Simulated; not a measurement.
## Run report: ZrSe2, single-point calculation

System: ZrSe2 (P-3m1, 3 atoms in the cell).
Method: DFT, LDA, dispersion d3bj, plane waves, PAW, PAW set soft_1, no spin polarisation.

The structure derives from an entry of the Crystallography Open Database.

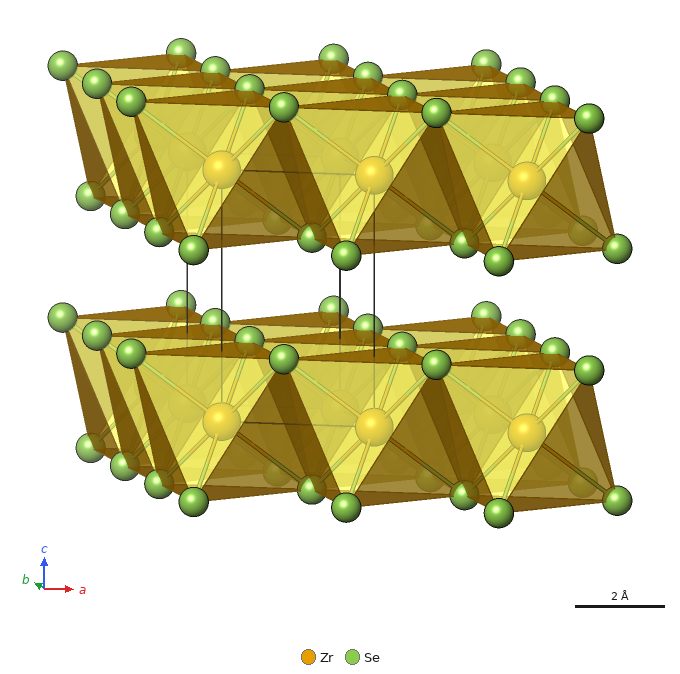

Figure 1. The structure (polyhedral view of the cell of the calculation, repeated 2 × 2 × 1, seen slightly off an axis; polyhedra are completed across the faces of the cell).

### Input file
```yaml
crystal:
  lattice:
    - [3.6265853239, 0.0, 0.0]
    - [-1.813292662, 3.1407150195, 0.0]
    - [0.0, 0.0, 5.7429297944]
  atoms:
    - { symbol: Zr, position: [0.0, 0.0, 0.0] }
    - { symbol: Se, position: [0.3333333333, 0.6666666667, 0.278782218] }
    - { symbol: Se, position: [0.6666666667, 0.3333333333, 0.721217782] }
kpoints:
  mp_grid: { grid: [15, 15, 8] }
hamiltonian:
  xc: lda
  pseudopotentials: { kind: paw, paw: { folder: soft_1 } }
  dispersion: d3bj
scf:
  occupations: { method: gaussian, width: 0.001 }
  initial_density: { chi_scale: 0.0 }
output:
  forces: true
  eigenvalues: true
  stress: true
```

Machine: 4 threads of Arm Neoverse V2, 24 GiB of memory available, shared host.

Launch command:
```bash
dft run input.yaml --threads 4 --pin off --max-ram 8192MiB --backend cpu --events-out ev --progress --plain --runs-dir out
```

### Log
```
Warning: [file] the record states the generating functional pbe (its physics header spells it `PBE`), which answers neither for hamiltonian.xc's functional nor for the lda family's — results may be inconsistent (PPs are generated against a specific XC)
Warning: [file] the record states the generating functional pbe (its physics header spells it `PBE`), which answers neither for hamiltonian.xc's functional nor for the lda family's — results may be inconsistent (PPs are generated against a specific XC)
Warning: the engine holds no damping parameters fitted to this dispersion correction and functional, so the run takes those fitted to pbe (hamiltonian.dispersion, under Limitations)
Engine: dft, aarch64-unknown-linux-gnu
Pseudopotentials: kind: paw
Pseudopotential: Zr, paw, valence charge 12, recommended cutoff 420 eV (normal), [file]
Pseudopotential: Se, paw, valence charge 16, recommended cutoff 420 eV (normal), [file]
Functional definition: SPW92
  exchange = slater_x
  correlation = pw_c
Crystal: 3 atoms, lattice volume = 65.412 Å³
Basis set: ecut = 420 eV, 1255 PW (Γ)
Bands: 27, of which v1, the nominal top of the filled ones, is band 22 counted from 1 (21 counted from 0)
Symmetry: 12 space group operations
Space group: P-3m1 (ITA 164), of the structure as read, at distance tolerance 4.0e-5 Å
k-points: 192 of 1800
Non-local potential: Zr, projectors of the file, l = 0: 3, l = 1: 2, l = 2: 2, l = 3: 1
Non-local potential: Se, projectors of the file, l = 0: 2, l = 1: 2, l = 2: 3, l = 3: 1
PAW form: soft (Blöchl's): semilocal exchange-correlation on the pseudo side does not see the compensation charge
PAW frozen core: Zr, regenerated for the run's functional, and the local potential with it (the file was generated under x = pbe(κ = 0.804, μ = 0.2195149727645171), c = pbe(β = 0.06672455060314922))
PAW frozen core: Se, regenerated for the run's functional, and the local potential with it (the file was generated under x = pbe(κ = 0.804, μ = 0.2195149727645171), c = pbe(β = 0.06672455060314922))
PAW one-centre angular grid: Zr, 590 points (default); XC on 64 Gauss nodes
PAW one-centre angular grid: Se, 590 points (default); XC on 64 Gauss nodes
Initial density: superposition of atomic densities (chi_scale 0, normalization cell)
Initial wavefunctions: pseudopotential atomic-orbital guess
Functional: x = slater, c = lda
SCF iter   1: F=—  HF=-14849.832422 eV  |F-HF|=—  |Δ(HF+E_count)|=         —  Δρ=3.70e-2  dr2=1.28e0  ethr=3.10e-3  ⟨swp⟩=6.0  Hψ=22066  notcnv=0
preconditioner: auto → Resta (q_TF=auto, 2.554 Å⁻¹)  ε∞=5.4  [insulator: Δε(μ)=0.056 eV  Ē_g=8.717 eV  σ=0.001 eV  W_gap=0.83  n_scr=22 (ndim 8)  ℏωp=18.4 eV  f_vac=0.000  D(μ)=2.36/eV (n_scr^D=22)  ε∞_Penn≈5.4]
SCF iter   2: F=—  HF=-14849.523614 eV  |F-HF|=—  |Δ(HF+E_count)|=   3.09e-1  Δρ=2.19e-2  dr2=4.15e-1  ethr=2.90e-3  ⟨swp⟩=2.0  Hψ=7490  notcnv=0  defer=192
SCF iter   3: F=—  HF=-14849.390639 eV  |F-HF|=—  |Δ(HF+E_count)|=   1.33e-1  Δρ=3.53e-3  dr2=9.16e-3  ethr=9.43e-4  ⟨swp⟩=2.0  Hψ=7272  notcnv=0  defer=192
SCF iter   4: F=—  HF=-14849.388987 eV  |F-HF|=—  |Δ(HF+E_count)|=   1.65e-3  Δρ=1.06e-3  dr2=5.64e-4  ethr=2.08e-5  ⟨swp⟩=2.3  Hψ=9874  notcnv=0  defer=192
SCF iter   5: F=—  HF=-14849.388559 eV  |F-HF|=—  |Δ(HF+E_count)|=   4.28e-4  Δρ=3.79e-4  dr2=9.45e-5  ethr=1.28e-6  ⟨swp⟩=2.0  Hψ=9793  notcnv=0  defer=192
SCF iter   6: F=—  HF=-14849.388592 eV  |F-HF|=—  |Δ(HF+E_count)|=   3.31e-5  Δρ=8.97e-5  dr2=4.43e-6  ethr=2.15e-7  ⟨swp⟩=2.1  Hψ=7142  notcnv=0  defer=192
SCF iter   7: F=—  HF=-14849.388593 eV  |F-HF|=—  |Δ(HF+E_count)|=   1.00e-6  Δρ=2.34e-5  dr2=2.13e-7  ethr=1.01e-8  ⟨swp⟩=2.0  Hψ=8587  notcnv=0  defer=192
SCF iter   8: F=-14849.388593 eV  HF=-14849.388593 eV  |F-HF|=5.72e-9  |Δ(HF+E_count)|=   7.72e-8  Δρ=5.08e-6  dr2=2.69e-8  ethr=2.27e-10  ⟨swp⟩=9.0  Hψ=21402  notcnv=0
SCF 1 converged in 8 iterations: F = -14849.388593 eV  dr2 = 2.69e-8
  greatest PAW one-centre occupation: 1.000 electrons in one spin orbital (limit 2), on the Se atom at site 2 (counted from 0), in its partial waves of l = 2
```

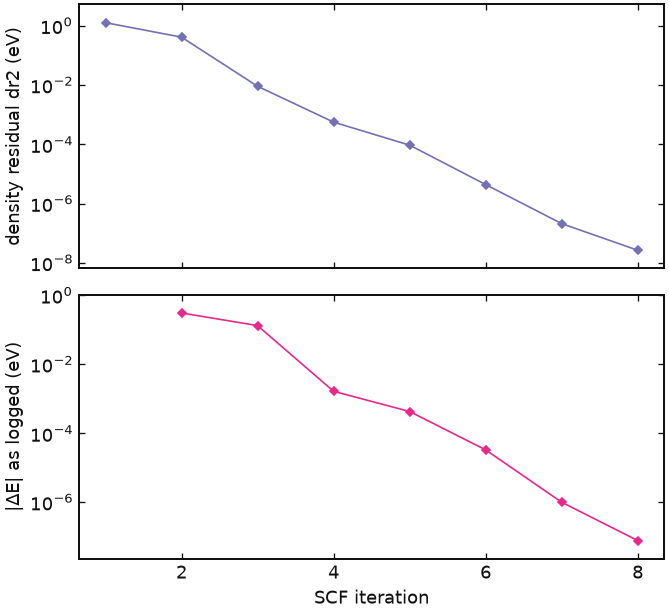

Figure 2. Convergence of the self-consistent field: density residual dr2 and size of the energy change against the SCF iteration. The residual falls at every step.

```
SCF converged after 8 iterations
Free energy (F): -14849.388593 eV
Harris-Foulkes:  -14849.388593 eV  (|F-HF|=5.72e-9)
Internal energy: -14849.388592 eV  (E = F + TS)
E sigma→0 (E₀):  -14849.388592 eV
Entropy (-TS):   -0.000001 eV (-0.000 meV/atom)
Fermi energy:    10.850611 eV
--- Per-component energies (eV) ---
  E_band       = -819.434043
  E_kinetic    = 543.419757
  E_local      = -5657.622958  (includes V_loc(G=0)·N_el)
  E_nonlocal   = -623.412319
  E_hartree    = 2885.516718
  E_xc         = -325.923896
  E_vxc        = -367.249912  (∫ρ·V_xc dr)
  E_paw        = -6950.206684  (= ΣΔE_a)
  E_vpaw       = -485.601943  (= ΣTr[D̂ρ^β])
  E_aug_tail   = -0.000777  (compensation charges beyond the density's cutoff)
  E_ewald      = -4724.597628
  E_disp       = -1.365925  (pairwise vdW)
  E_core_change = 4.805120  (= ΣΔE_core)
  E_smearing   = -0.000001  (= −TS)
  E_closure    = 0.000000  (closes the sum)
  Σ components = -14849.388593   (vs F -14849.388593, Δ=0.00e0)
--- Forces (eV/Å), atoms counted from 1 ---
  atom   1  Zr    -0.00000000     0.00000000     0.00000000
  atom   2  Se     0.00000000     0.00000000    -0.00136496
  atom   3  Se    -0.00000000    -0.00000000     0.00136496
  max |Σ_I F_I| component: 2.31e-18 eV/Å
--- Stress (GPa, compression-positive) ---
       -0.033290       0.000000      -0.000000
        0.000000      -0.033290      -0.000000
       -0.000000      -0.000000      -0.001376
  P = ⅓ Tr σ = -0.0227 GPa (-0.227 kbar)
--- Band table (eV; the first three rows and the last of 192) ---
  k-point 0: bands = ["-38.2729", "-36.5952", "-36.5952", "-36.5931", "-36.5931", "-36.5922", "-36.5922", "-36.5768", "-36.5768", "-36.5763", "-36.5763", "-16.4586", "-16.2858", "-16.2858", "-3.2795", "-1.3874", "5.1118", "8.0477", "8.0477", "10.9280", "10.9280", "11.2121", "11.8604", "11.8604", "11.9501", "14.8016", "14.8016"]
  k-point 1: bands = ["-38.2729", "-36.5952", "-36.5952", "-36.5931", "-36.5931", "-36.5923", "-36.5922", "-36.5768", "-36.5768", "-36.5763", "-36.5763", "-16.4589", "-16.2858", "-16.2858", "-3.2242", "-1.4879", "5.2897", "8.0671", "8.0671", "10.6034", "10.8518", "10.8518", "11.8500", "11.8500", "12.2672", "14.9328", "14.9328"]
  k-point 2: bands = ["-38.2729", "-36.5952", "-36.5952", "-36.5931", "-36.5931", "-36.5923", "-36.5921", "-36.5768", "-36.5768", "-36.5763", "-36.5763", "-16.4596", "-16.2858", "-16.2858", "-3.0620", "-1.7535", "5.7856", "8.1165", "8.1165", "9.6020", "10.6773", "10.6773", "11.8237", "11.8237", "12.5243", "15.2566", "15.2566"]
  k-point 191: bands = ["-38.2527", "-36.5957", "-36.5948", "-36.5948", "-36.5912", "-36.5912", "-36.5874", "-36.5761", "-36.5758", "-36.5758", "-36.5745", "-16.4939", "-16.4939", "-16.3710", "-1.6091", "-1.6091", "6.3932", "6.3932", "7.2906", "7.5499", "8.5966", "8.5966", "12.7523", "12.7523", "12.8634", "16.4174", "16.4174"]
```

### Summary

```tsv
quantity	value
outcome	converged
space group (tolerance 0.01 Å)	P-3m1 (164)
electrons treated	44
free energy	−14849.3886 eV
Fermi energy	10.851 eV
gap on the k-point mesh	none (metallic)
pressure	−0.02 GPa
largest force (length of the vector)	0.001 eV/Å
wall time	5.5 s (CPU time 19 s)
peak memory	0.5 GiB
```

### Notes

Settings chosen away from the usual ones: scf.initial_density.chi_scale set to 0.0; scf.occupations.width set to 0.001 (from 0.1); basis.ecutwfc removed. Notes on the run: the PAW datasets were made with another functional; the dispersion correction has no parameters fitted for this combination and takes those fitted for PBE.
